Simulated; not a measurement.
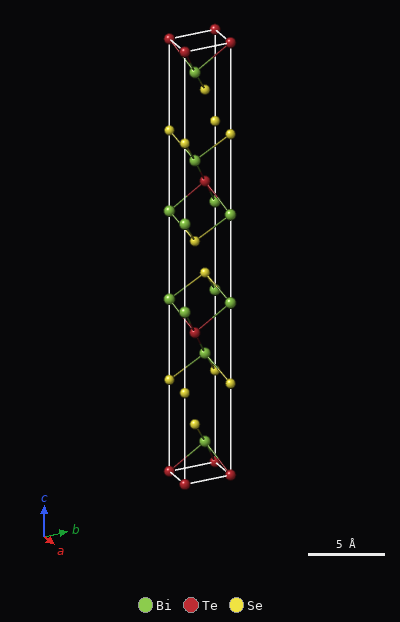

The structure of run 1 (ball-and-stick view of the cell 3 times as large as that of the calculation, set on its symmetry axes, seen slightly off an axis). An atom can appear more than once, as a periodic image. Near neighbours in the periodic cell (some may lie outside the picture): Bi has 3 Se at 2.93 Å and 3 Te at 3.06 Å; Te has 6 Bi at 3.06 Å; Se has 3 Bi at 2.93 Å.

**What a change does: geometry relaxation on Bi2TeSe2**

System: Bi2TeSe2 (R-3m, 5 atoms in the cell).
Method of run 1: Kohn-Sham DFT of a periodic cell, PBEsol with D3(BJ), built-in PAW, no spin polarisation.

The structure derives from an entry of the Crystallography Open Database. Text and figures count atoms from 1; the logs count them from 0 in places.

## Input file, run 1
```yaml
crystal:
  lattice:
    - [2.0915, 1.207528088, 9.7123333333]
    - [-2.0915, 1.207528088, 9.7123333333]
    - [0.0, -2.415056176, 9.7123333333]
  atoms:
    - { symbol: Bi, position: [0.60194, 0.60194, 0.60194] }
    - { symbol: Bi, position: [0.39806, 0.39806, 0.39806] }
    - { symbol: Te, position: [0.0, 0.0, 0.0] }
    - { symbol: Se, position: [0.7884, 0.7884, 0.7884] }
    - { symbol: Se, position: [0.2116, 0.2116, 0.2116] }
hamiltonian:
  xc: pbesol
  pseudopotentials: { kind: paw }
  dispersion: d3bj
kpoints:
  mp_grid: { grid: [7, 7, 7] }
scf:
  occupations: { method: fermi_dirac, width: 0.05 }
output:
  forces: true
  stress: true
  eigenvalues: true
relax:
  f_tol: 0.01
  max_steps: 40
  cell: { stress_tol: 0.05 }
```

Command:
```bash
dft run input.yaml --threads 2 --pin off --max-ram 5632MiB --backend cpu --events-out ev --progress --plain --runs-dir out
```

Hardware: 2 threads of Arm Neoverse V2, 24 GiB of memory available, shared host.

## Output, shortened to warnings, some set-up lines, iterations and results (run 1)
```
Basis set: ecut = 420 eV, 2835 PW (Γ), FFT grids on a1−a3, a2−a3, a3, exchange–correlation on 60×60×144 points (8 copies of the dense FFT grid, shifted against one another)
Symmetry: 12 space group operations
k-points: 44 of 343
Initial density: superposition of atomic densities (neutral atoms: chi_scale 0, normalization atom), corrected by the library's trained network
[...]
SCF iter   1: F=—  HF=-42237.115926 eV  |F-HF|=—  |Δ(HF+E_count)|=         —  Δρ=2.78e-3  dr2=3.43e-2  ethr=1.77e-3  ⟨swp⟩=8.5  Hψ=8847  notcnv=0  defer=11
SCF iter   2: F=—  HF=-42237.108065 eV  |F-HF|=—  |Δ(HF+E_count)|=   7.86e-3  Δρ=1.28e-3  dr2=5.94e-3  ethr=4.40e-5  ⟨swp⟩=2.4  Hψ=3322  notcnv=0  defer=64
SCF iter   3: F=—  HF=-42237.107380 eV  |F-HF|=—  |Δ(HF+E_count)|=   6.86e-4  Δρ=6.99e-4  dr2=1.14e-3  ethr=7.62e-6  ⟨swp⟩=1.9  Hψ=2350  notcnv=0  defer=64
SCF iter   4: F=—  HF=-42237.107368 eV  |F-HF|=—  |Δ(HF+E_count)|=   1.18e-5  Δρ=3.31e-4  dr2=2.47e-4  ethr=1.46e-6  ⟨swp⟩=1.6  Hψ=2289  notcnv=0  defer=64
SCF iter   5: F=—  HF=-42237.107381 eV  |F-HF|=—  |Δ(HF+E_count)|=   1.30e-5  Δρ=9.38e-5  dr2=1.88e-5  ethr=3.17e-7  ⟨swp⟩=2.0  Hψ=2479  notcnv=0  defer=64
[... 47 lines ...]
SCF iter   4: F=—  HF=-42237.484891 eV  |F-HF|=—  |Δ(HF+E_count)|=   1.17e-9  Δρ=2.02e-6  dr2=5.38e-9  ethr=4.51e-11  ⟨swp⟩=2.8  Hψ=3829  notcnv=0
SCF iter   5: F=—  HF=-42237.484891 eV  |F-HF|=—  |Δ(HF+E_count)|=  9.46e-11  Δρ=4.84e-7  dr2=1.72e-10  ethr=6.90e-12  ⟨swp⟩=1.5  Hψ=2134  notcnv=0
SCF iter   6: F=-42237.484891 eV  HF=-42237.484891 eV  |F-HF|=1.46e-11  |Δ(HF+E_count)|=  2.91e-11  Δρ=1.01e-7  dr2=1.70e-11  ethr=1.00e-12  ⟨swp⟩=5.9  Hψ=8765  notcnv=0
SCF 7 converged in 6 iterations: F = -42237.484891 eV  dr2 = 1.70e-11
relax step   7: F+E_penalty+E_count = -42237.48489125 eV  Δ(F+E_penalty+E_count) = +9.552e-4 eV  max|allowed force component| = 5.481e-4 eV/Å  Δτ_max = 0.0000 Å  P = -0.002 …
basis re-selected at this cell: Δ(F+E_penalty+E_count) = +9.552e-4 eV, ΔP = +0.000 GPa vs the last step (what re-selecting the basis moved, of the pressure what is left beyond the Pulay correction that the steps carried, after the strain that the cell walked since its last selection, with what the …
SCF converged after 6 iterations
Free energy (F): -42237.484891 eV
Harris-Foulkes:  -42237.484891 eV  (|F-HF|=1.46e-11)
Internal energy: -42237.484815 eV  (E = F + TS)
E sigma→0 (E₀):  -42237.484853 eV
Entropy (-TS):   -0.000076 eV (-0.015 meV/atom)
Fermi energy:    10.287179 eV
--- Per-component energies (eV) ---
  E_band       = -1161.004429
  E_kinetic    = 1023.406493
  E_local      = -8884.088719  (includes V_loc(G=0)·N_el)
  E_nonlocal   = -365.286166
  E_hartree    = 4087.986790
  E_xc         = -633.212667
  E_vxc        = -591.753598  (∫ρ·V_xc dr)
  E_paw        = -29338.896937  (= ΣΔE_a)
  E_vpaw       = -519.253895  (= ΣTr[D̂ρ^β])
  E_aug_tail   = -0.002274  (compensation charges beyond the density's cutoff)
  E_ewald      = -8127.842256
  E_disp       = -2.120299  (pairwise vdW)
  E_core_change = 2.571221  (= ΣΔE_core)
  E_smearing   = -0.000076  (= −TS)
  E_closure    = 0.000000  (closes the sum)
  Σ components = -42237.484891   (vs F -42237.484891, Δ=0.00e0)
--- Forces (eV/Å), atoms counted from 1 ---
  atom   1  Bi    -0.00000000     0.00000000    -0.00054805
  atom   2  Bi     0.00000000    -0.00000000     0.00054805
  atom   3  Te     0.00000000     0.00000000    -0.00000000
  atom   4  Se    -0.00000000     0.00000000    -0.00041834
  atom   5  Se     0.00000000    -0.00000000     0.00041834
  max |Σ_I F_I| component: 2.31e-18 eV/Å
--- Stress (GPa, compression-positive) ---
       -0.002081       0.000000      -0.000000
        0.000000      -0.002081      -0.000000
       -0.000000      -0.000000      -0.001529
  P = ⅓ Tr σ = -0.0019 GPa (-0.019 kbar)
--- Relaxed structure (6 steps of the walk, 6 accepted, 1 SCFs on fresh bases) ---
  F+E_penalty+E_count = -42237.48489125 eV   max|allowed force component| = 5.481e-4 eV/Å   (the final SCF, on the basis selected at the relaxed cell)
  cell:  # Å, volume = 141.2224 Å³
    - [2.0836356522416613, 1.202987604714824, 9.390082806166362]
    - [-2.0836356522416613, 1.202987604714824, 9.390082806166362]
[...]
```

The input of run 2 differs as follows (lines with − go, lines with + come):
```diff
-  dispersion: d3bj
+  dispersion: d4
```

Predict how the results change.

The total energies belong to different models, so their difference says nothing on which is more stable or more accurate. The volume per atom goes from 28.24 to 28.79 Å³. The SCF takes 46 iterations over all geometry steps against 43.

## Output, shortened to warnings, some set-up lines, iterations and results (run 2)
```
Basis set: ecut = 420 eV, 2835 PW (Γ), FFT grids on a1−a3, a2−a3, a3, exchange–correlation on 60×60×144 points (8 copies of the dense FFT grid, shifted against one another)
Symmetry: 12 space group operations
k-points: 44 of 343
Initial density: superposition of atomic densities (neutral atoms: chi_scale 0, normalization atom), corrected by the library's trained network
[...]
SCF iter   1: F=—  HF=-42236.424762 eV  |F-HF|=—  |Δ(HF+E_count)|=         —  Δρ=2.78e-3  dr2=3.43e-2  ethr=1.77e-3  ⟨swp⟩=8.5  Hψ=8847  notcnv=0  defer=11
SCF iter   2: F=—  HF=-42236.416902 eV  |F-HF|=—  |Δ(HF+E_count)|=   7.86e-3  Δρ=1.28e-3  dr2=5.94e-3  ethr=4.40e-5  ⟨swp⟩=2.4  Hψ=3322  notcnv=0  defer=64
SCF iter   3: F=—  HF=-42236.416216 eV  |F-HF|=—  |Δ(HF+E_count)|=   6.86e-4  Δρ=6.99e-4  dr2=1.14e-3  ethr=7.62e-6  ⟨swp⟩=1.9  Hψ=2350  notcnv=0  defer=64
SCF iter   4: F=—  HF=-42236.416204 eV  |F-HF|=—  |Δ(HF+E_count)|=   1.18e-5  Δρ=3.31e-4  dr2=2.47e-4  ethr=1.46e-6  ⟨swp⟩=1.6  Hψ=2289  notcnv=0  defer=64
SCF iter   5: F=—  HF=-42236.416217 eV  |F-HF|=—  |Δ(HF+E_count)|=   1.30e-5  Δρ=9.38e-5  dr2=1.88e-5  ethr=3.17e-7  ⟨swp⟩=2.0  Hψ=2479  notcnv=0  defer=64
[... 50 lines ...]
SCF iter   5: F=—  HF=-42236.770215 eV  |F-HF|=—  |Δ(HF+E_count)|=   1.24e-8  Δρ=5.40e-7  dr2=5.57e-10  ethr=5.08e-12  ⟨swp⟩=1.9  Hψ=2396  notcnv=0
SCF iter   6: F=—  HF=-42236.770215 eV  |F-HF|=—  |Δ(HF+E_count)|=  8.37e-10  Δρ=1.77e-7  dr2=6.16e-11  ethr=1.00e-12  ⟨swp⟩=2.0  Hψ=2627  notcnv=0
SCF iter   7: F=-42236.770215 eV  HF=-42236.770215 eV  |F-HF|=7.28e-12  |Δ(HF+E_count)|=  1.24e-10  Δρ=2.56e-8  dr2=1.34e-12  ethr=1.00e-12  ⟨swp⟩=5.2  Hψ=7325  notcnv=0
SCF 7 converged in 7 iterations: F = -42236.770215 eV  dr2 = 1.34e-12
relax step   7: F+E_penalty+E_count = -42236.77021509 eV  Δ(F+E_penalty+E_count) = +5.139e-4 eV  max|allowed force component| = 1.393e-3 eV/Å  Δτ_max = 0.0000 Å  P = -0.013 …
basis re-selected at this cell: Δ(F+E_penalty+E_count) = +5.139e-4 eV, ΔP = -0.000 GPa vs the last step (what re-selecting the basis moved, of the pressure what is left beyond the Pulay correction that the steps carried, after the strain that the cell walked since its last selection, with what the …
SCF converged after 7 iterations
Free energy (F): -42236.770215 eV
Harris-Foulkes:  -42236.770215 eV  (|F-HF|=7.28e-12)
Internal energy: -42236.770142 eV  (E = F + TS)
E sigma→0 (E₀):  -42236.770179 eV
Entropy (-TS):   -0.000073 eV (-0.015 meV/atom)
Fermi energy:    9.950093 eV
--- Per-component energies (eV) ---
  E_band       = -1182.403861
  E_kinetic    = 1022.190705
  E_local      = -8966.240844  (includes V_loc(G=0)·N_el)
  E_nonlocal   = -365.320633
  E_hartree    = 4118.632997
  E_xc         = -632.569001
  E_vxc        = -590.903144  (∫ρ·V_xc dr)
  E_paw        = -29338.949928  (= ΣΔE_a)
  E_vpaw       = -519.393685  (= ΣTr[D̂ρ^β])
  E_aug_tail   = -0.002251  (compensation charges beyond the density's cutoff)
  E_ewald      = -8075.709538
  E_disp       = -1.372869  (pairwise vdW)
  E_core_change = 2.571221  (= ΣΔE_core)
  E_smearing   = -0.000073  (= −TS)
  E_closure    = -0.000000  (closes the sum)
  Σ components = -42236.770215   (vs F -42236.770215, Δ=0.00e0)
--- Forces (eV/Å), atoms counted from 1 ---
  atom   1  Bi    -0.00000000    -0.00000000     0.00139252
  atom   2  Bi     0.00000000     0.00000000    -0.00139252
  atom   3  Te     0.00000000     0.00000000    -0.00000000
  atom   4  Se    -0.00000000    -0.00000000    -0.00105063
  atom   5  Se     0.00000000     0.00000000     0.00105063
  max |Σ_I F_I| component: 1.16e-18 eV/Å
--- Stress (GPa, compression-positive) ---
       -0.014746       0.000000       0.000000
        0.000000      -0.014746       0.000000
        0.000000       0.000000      -0.008651
  P = ⅓ Tr σ = -0.0127 GPa (-0.127 kbar)
--- Relaxed structure (6 steps of the walk, 6 accepted, 1 SCFs on fresh bases) ---
  F+E_penalty+E_count = -42236.77021509 eV   max|allowed force component| = 1.393e-3 eV/Å   (the final SCF, on the basis selected at the relaxed cell)
  cell:  # Å, volume = 143.9616 Å³
    - [2.0947725700548783, 1.2094175072122275, 9.470704909383846]
    - [-2.0947725700548783, 1.2094175072122275, 9.470704909383846]
[...]
```

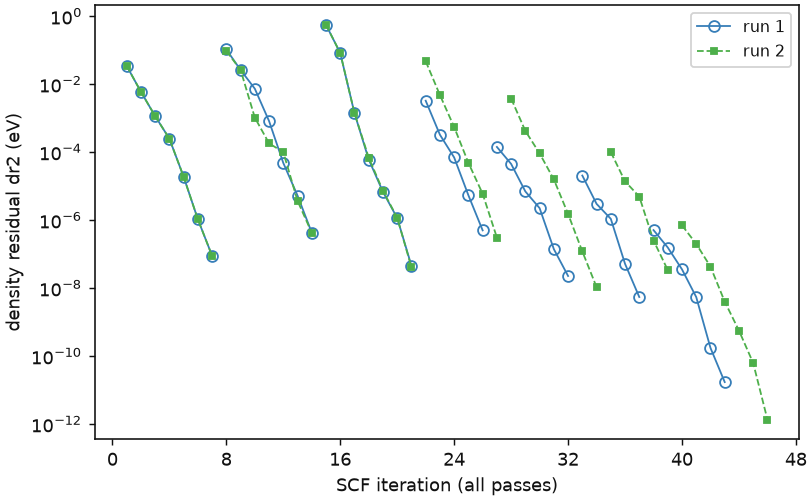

Convergence of the two runs: density residual dr2 against the SCF iteration. A break in a curve parts two SCF passes. Run 1 takes 43 iterations in all, and run 2 takes 46.

## The two runs side by side

| quantity | run 1 | run 2 |
| --- | --- | --- |
| outcome | converged | converged |
| free energy per atom (eV) | −8447.4970 | −8447.3540 |
| gap on the mesh (eV) | 0.43 | 0.45 |
| pressure (GPa) | 0.00 | −0.01 |
| volume per atom (Å³) | 28.24 | 28.79 |
| largest force (eV/Å) | 0.001 | 0.001 |
| SCF iterations | 43 | 46 |
| irreducible k-points | 44 | 44 |
| wall time (shared host) | 68 s | 70 s |

For both runs: Spin–orbit coupling is left out, which matters for Bi.
